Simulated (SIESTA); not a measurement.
# Hf: 7 runs along one coordinate

System: Hf (P6₃/mmc, 2 atoms in the cell).
Method: Kohn-Sham DFT of a periodic cell, PBE, PseudoDojo 0.4 standard NC, numerical atomic orbitals, no spin polarisation (SIESTA 5.4.2).

The 7 runs differ only in the geometry, by an even scaling of the cell at fixed fractional positions. The structure derives from an entry of the Crystallography Open Database.

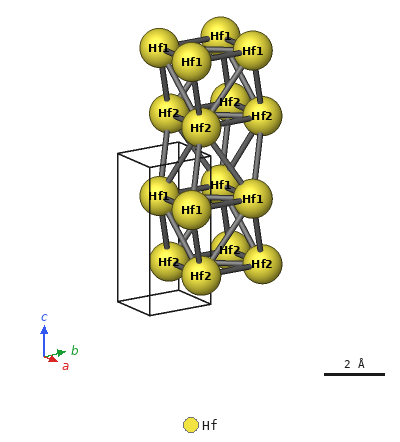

Figure 1. The structure of run 4 (ball-and-stick view of the cell of the calculation, repeated 2 × 2 × 2, seen slightly off an axis; atoms are numbered from 1 in the order of the input).

## Input file of run 4
```
SystemName                      Hafnium
SystemLabel                     Hf
NumberOfSpecies                 1
NumberOfAtoms                   2
%block ChemicalSpeciesLabel
  1  72 Hf
%endblock ChemicalSpeciesLabel

UseStructFile                   true

%block kgrid.MonkhorstPack
   10   0   0  0.0
    0  10   0  0.0
    0   0   5  0.0
%endblock kgrid.MonkhorstPack
XC.Functional                   GGA
XC.Authors                      PBE
PAO.BasisSize                   DZP
PAO.EnergyShift                 0.002 Ry
Mesh.Cutoff                     800 Ry
OccupationFunction              FD
ElectronicTemperature           0.05 eV
MaxSCFIterations                120
SCF.MustConverge                false
SCF.Mixer.Method                Pulay
SCF.Mixer.Weight                0.25
SCF.Mixer.History               8
SCF.DM.Tolerance                5.0e-05
SCF.H.Tolerance                 1.0e-03 eV
WriteForces                     true
Charge.Mulliken                 end
```

## File Hf.STRUCT_IN of run 4
```
   3.1967000000     0.0000000000     0.0000000000
  -1.5983500000     2.7684234083     0.0000000000
   0.0000000000     0.0000000000     5.0578000000
2
1  72    0.6666666667     0.3333333333     0.7500000000
1  72    0.3333333333     0.6666666667     0.2500000000
```

Command:
```bash
siesta Hf.fdf > Hf.out 2>&1
```

Lattice vectors (Å) and fractional positions of run 4:
```
   3.196700    0.000000    0.000000
  -1.598350    2.768423    0.000000
   0.000000    0.000000    5.057800
Hf  0.666667  0.333333  0.750000
Hf  0.333333  0.666667  0.250000
```

Run 5 differs from it as follows:
```diff
-   3.1967000000     0.0000000000     0.0000000000
-  -1.5983500000     2.7684234083     0.0000000000
-   0.0000000000     0.0000000000     5.0578000000
+   3.2178708157     0.0000000000     0.0000000000
+  -1.6089354078     2.7867578725     0.0000000000
+   0.0000000000     0.0000000000     5.0912963404
```

## Results, with one run withheld

```tsv
run	volume per atom (Å³)	free energy per atom, from the lowest run given (meV)	pressure (GPa)
1	21.037	42.66	9.45
2	21.485	20.66	6.36
3	21.933	6.77	3.68
4	22.380	0.00	1.19
5	22.828	?	?
6	23.276	6.31	−3.26
7	23.723	18.07	−5.12
```

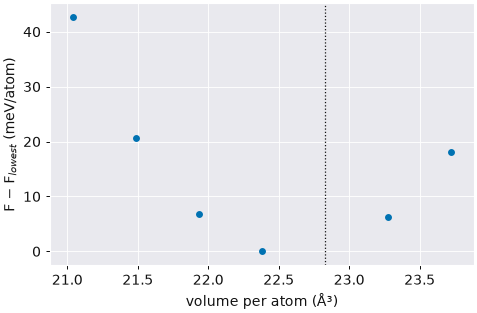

Figure 2. Free energy per atom of the runs given; the dotted line marks run 5.

Fit the runs given and predict run 5.

A cubic polynomial in V^(−2/3) (the Birch–Murnaghan form), fitted to the 6 runs given, misses them by at most 0.06 meV per atom. With x = V^(−2/3) − 0.12632 Å⁻², it reads F = 1.0111 + 2850.8 x + 1.1649e+06 x² − 2.8845e+06 x³ (meV per atom). At run 5 it gives 0.09 meV per atom, and the run itself gives 0.03. The slope of the fit gives a pressure −dF/dV of −1.15 GPa there, and the run prints −1.17 GPa. The fit has its minimum at 22.600 Å³ per atom, where V d²F/dV² gives 116 GPa. Cell shape and fractional positions are held, so this is the stiffness under even scaling; the relaxed bulk modulus wasn't computed.

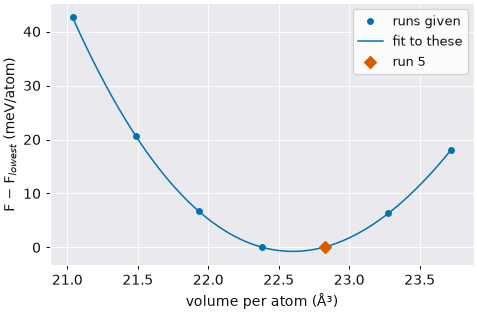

Figure 3. The fit and the withheld run.

## Some lines of the output (run 5)
```
[...]
outcell: Cell volume (Ang**3)        :     45.6558
stepf: Fermi-Dirac step function
siesta: Etot    =     -3069.436133
siesta: FreeEng =     -3069.448530
        iscf     Eharris(eV)        E_KS(eV)     FreeEng(eV)     dDmax    Ef(eV) dHmax(eV)
siesta: E_KS(eV) =            -3069.7481
siesta: E_KS - E_eggbox =     -3069.7481
siesta: Etot    =     -3069.748064
siesta: FreeEng =     -3069.759526
siesta:         Fermi =      -4.783012
siesta: Cell volume =         45.655827 Ang**3
    Orbital volume contribution        =           3.506648 eV
```

Notes: Spin–orbit coupling is left out, which matters for Hf. With a small basis of atomic orbitals these values can differ much from converged plane-wave results.

Time and hardware: 7 timed runs behind this (PBE single point; inputs of 2 atoms) took 64 to 71 s of wall time each (median 68 s), on one thread of Arm Neoverse V2. The hosts were shared with other jobs.
